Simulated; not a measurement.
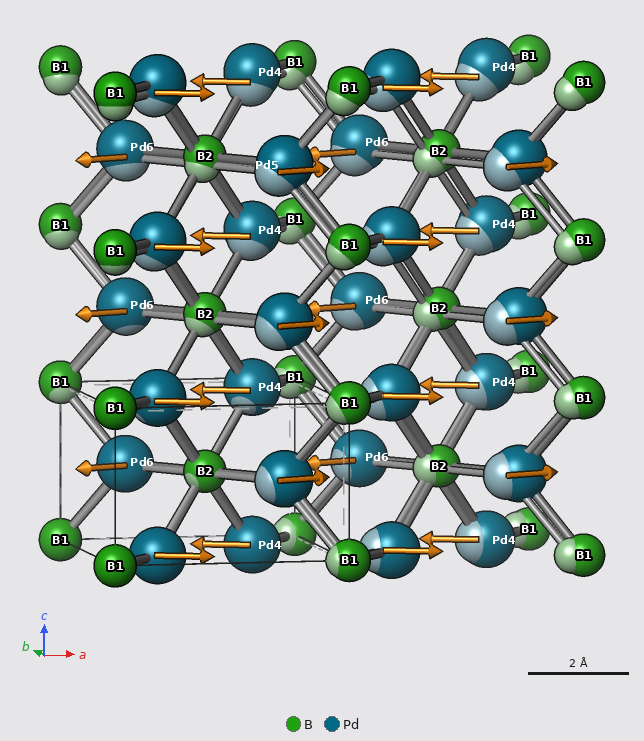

A crystal of BPd2 (set up in Pnnm), drawn pale, and a changed version of it, drawn solid. The orange arrows show how the atoms are displaced (without the part that the change of the cell carries along), magnified 30 times. A ball-and-stick model of the cell of the calculation, repeated 2 × 1 × 3 with one cell outlined, seen slightly off an axis.

Method: DFT PBEsol, scalar-relativistic, plane waves, PAW. Settings: plane-wave cutoff 420 eV; k-point mesh 8 × 8 × 12; occupations gaussian; smearing width 0.1 eV; no spin polarisation.

### Describe the change and its computed effect.

The volume is changed by +6.0 %. The cell's shape and the atoms are relaxed at that volume. The volume changes by +6.0 %, with a 4.701 → 4.817 Å (+2.5 %), b 5.081 → 5.147 Å (+1.3 %), c 3.117 → 3.183 Å (+2.1 %). The largest moves relative to the cell, 0.042 Å, are those of Pd atoms. B stays in place. Near-neighbour distances before and after: B–Pd 2.116 → 2.161 Å, B–Pd 2.098 → 2.128 Å. The space group stays Pnnm (No. 58). Energy change: +24.4 meV per atom. Pressure: 0.0 GPa before, −9.9 GPa after. Both are metals.

Wall times with 6 atoms in the input: PBEsol fixed-volume relaxation, 1.9 min; PBEsol cell relaxation, 2.8 min. They ran on one thread of Arm Neoverse V2. The times give a sense of scale, and aren't a controlled comparison. The hosts were shared, and the program was a development build.
